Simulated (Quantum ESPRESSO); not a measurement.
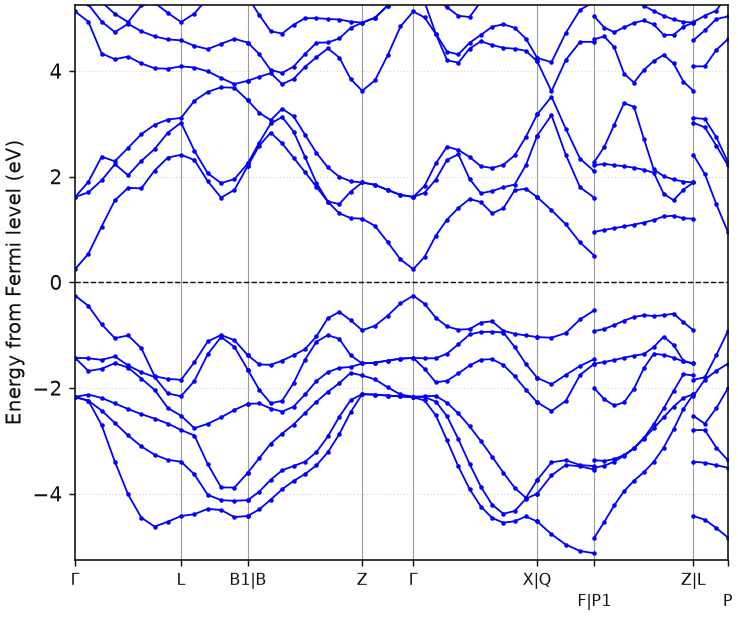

Band structure. Energies are counted from the Fermi level.

System: TlBiSe$_{2}$, space group R-3m, 4 atoms in the primitive cell.

```cif
data_structure
_symmetry_space_group_name_H-M 'P 1'
_symmetry_Int_Tables_number 1
_cell_length_a 7.9778
_cell_length_b 7.9778
_cell_length_c 7.9778
_cell_angle_alpha 31.137
_cell_angle_beta 31.137
_cell_angle_gamma 31.137
_cell_volume 120.46
loop_
_atom_site_label
_atom_site_type_symbol
_atom_site_fract_x
_atom_site_fract_y
_atom_site_fract_z
_atom_site_occupancy
Bi1 Bi 0.00000 0.00000 0.00000 1
Tl1 Tl 0.50000 0.50000 0.50000 1
Se1 Se 0.26120 0.26120 0.26120 1
Se2 Se 0.73880 0.73880 0.73880 1
```

Quantum ESPRESSO 7.5; r2SCAN, SG15 PBE 1.2, no spin polarisation, no spin-orbit coupling, 5×5×5 k mesh, 952 eV cutoff, Fermi-Dirac smearing of 0.05 eV.

Metal, semiconductor or insulator, and what is the gap?

The material is gapped. The gap along this path is 0.50 eV and direct: both edges lie at Γ.

How many bands meet at the valence-band top?

The top valence level at Γ is a single band, not degenerate (spin aside).

The potentials were made for another functional. Spin-orbit coupling is left out, which matters for Bi, Tl and Se and can close so small a gap. With spin-orbit coupling the bands at Γ invert, which makes this a topological insulator. The cell comes from a database of computed structures, and whether it is the stable form of this composition wasn't checked. In reduced coordinates of the cell that was run, L is (0.5, 0, 0), B1 is (0.5, 0.184, −0.184), B is (0.816, 0.5, 0.184), Z is (0.5, 0.5, 0.5), X is (0.342, 0, −0.342), Q is (0.658, 0.342, 0), F is (0.5, 0.5, 0), P1 is (0.658, 0.658, 0.184) and P is (0.816, 0.342, 0.342).

The r2SCAN band structure behind this (4 atoms in its input) took 43 min of wall time on 2 MPI ranks of Arm Neoverse V2. The host was shared, so the time is rough.
